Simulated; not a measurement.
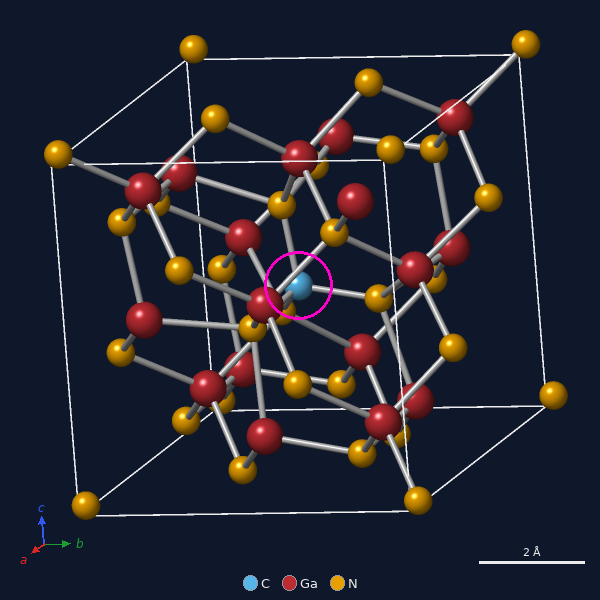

This ball-and-stick model is shown slightly off an axis. The supercell is drawn as a box. The host is GaN, in a cell of 36 sites, and the cell carries a charge of +1. A ring marks the defect's site.

### Name the defect and give its surroundings.

Carbon on a gallium site (a substitutional impurity). It is bonded to four N in a tetrahedral arrangement at about 1.6 Å.

The atoms were relaxed in the host's cell with the program, DFT PBEsol, scalar-relativistic, plane waves, PAW.

Run time: the PBEsol relaxation behind this (36 atoms in its input) took 24 s of wall time on 8 threads of Arm Neoverse V2, with a peak memory of 1.1 GiB. The machine was shared, and the program was a development build.
